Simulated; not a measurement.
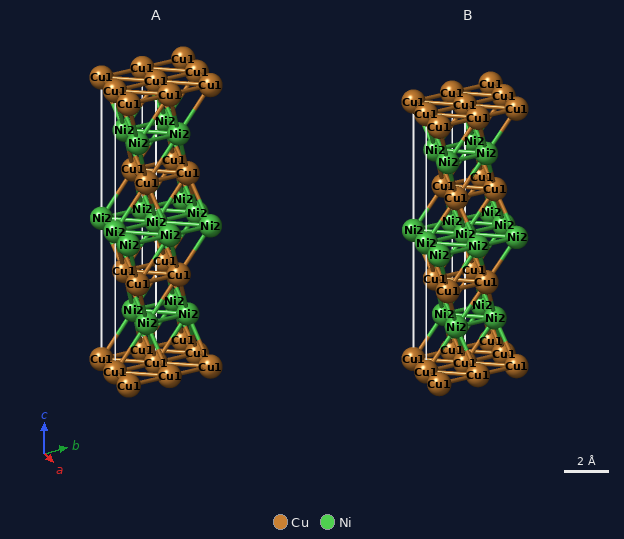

Two geometries of a crystal of CuNi (a generated structure, set up in R-3m) (coarse preliminary run), drawn at one scale. One is the start of a relaxation, the other its converged end. The picture is a ball-and-stick view of the conventional cell (3 times the calculation's cell), repeated 2 × 2 × 1 with one cell outlined, seen slightly off an axis. Lengths and directions refer to the drawn axes.

All numbers below come from DFT r2SCAN, scalar-relativistic, plane waves, PAW. Set-up: plane-wave cutoff 500 eV; k-point mesh 9 × 9 × 9; occupations gaussian; smearing width 0.1 eV; collinear spin; cell and atoms relaxed; force threshold 0.05 eV/Å; at most 60 steps.

Question: Which geometry has the lower energy?

Answer: Structure B is the relaxed one. Case: Ag → Cu, Pt → Ni on all its sites, cell and atoms relaxed. The atoms keep their places relative to the cell (all moves are under 0.005 Å). Cell: a = b 2.619 → 2.476 Å (−5.5 %), c 13.396 → 12.250 Å (−8.6 %). Volume −18.3 %. Near-neighbour distances that change, for instance: Cu1–Ni2 2.697 → 2.493 Å, Ni2–Ni2 2.619 → 2.476 Å, Cu1–Cu1 2.619 → 2.476 Å. The space group stays R-3m (No. 166). After 4 accepted moves (5 points after the start) the energy has fallen by 215 meV per atom. All forces vanish by symmetry, so only the cell relaxes. The pressure goes from −22.33 to −0.24 GPa. At 1 point the geometry stayed and the basis and grid were re-selected for the new cell (energy shift of 1.0 meV per atom at most each time). The program noted that the starting moments weren't kept. The run took roughly 80 core-seconds on a shared host.
